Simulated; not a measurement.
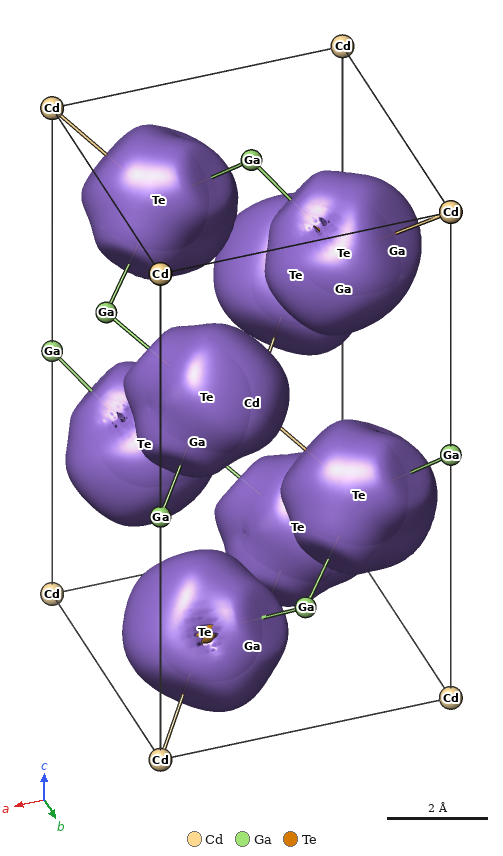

The picture shows: CdGa2Te4. Isosurface of the electron localisation function at 0.55 (purple), seen at an oblique angle. Core shells and regions of very low density are left out. Sticks mark near contacts.

Space group I-4; a cell that goes back to a database of computed crystals (as listed there, or changed since), not necessarily the ambient phase; started from the database structure prototype, which need not be the ambient phase.

The calculation used DFT, r2SCAN, plane waves, PAW.

Core electrons are frozen (PAW), and the valence fields are smoothed inside the atomic spheres.

```xyz
14
Lattice="6.2203 0.0000 0.0000 0.0000 6.2203 0.0000 0.0000 0.0000 11.8763" Properties=species:S:1:pos:R:3 pbc="T T T"
Cd    0.0000    0.0000    0.0000
Cd    3.1101    3.1101    5.9381
Ga    3.1101    0.0000    2.9691
Ga    0.0000    3.1101    8.9072
Ga    0.0000    0.0000    5.9381
Ga    3.1101    3.1101    0.0000
Te    1.4098    4.6982    4.3076
Te    4.5200    1.5880   10.2458
Te    1.5221    1.4098    7.5686
Te    4.6322    4.5200    1.6305
Te    1.5880    1.7003    1.6305
Te    4.6982    4.8105    7.5686
Te    4.8105    1.5221    4.3076
Te    1.7003    4.6322   10.2458
```

**Describe the localisation domains.**

The surface consists of eight regions on Te in which the atom's valence shell and bonds are merged, counted in one cell of 14 atoms. Regions shared between cells count once. Along the contacts the grid gives the following. Ga–Te (2.64 Å): the ELF peaks at about 0.75 in the valence shell of Te, 1.3 Å from its nucleus, and is about 0.75 at the midpoint. Cd–Te (2.84 Å): the ELF peaks at about 0.70 in the valence shell of Te, 1.2 Å from its nucleus, and is about 0.50 at the midpoint.

**Metal or insulator at this level of theory?**

It is gapped, with a Kohn–Sham gap of 1.6 eV at the computed k-points (the band edges may lie off the mesh, which would make the gap smaller).

Time and hardware: the r2SCAN single point behind this (7 atoms in its input) took 51 s on 2 threads of AMD EPYC 7R13 (Zen 3), with a peak memory of 1.4 GiB. The command was `dft run input.yaml --threads 2 --pin off --max-ram 29491MiB --backend cpu --events-out ev --progress --plain --runs-dir out`. The host was shared, and the program was a development build.
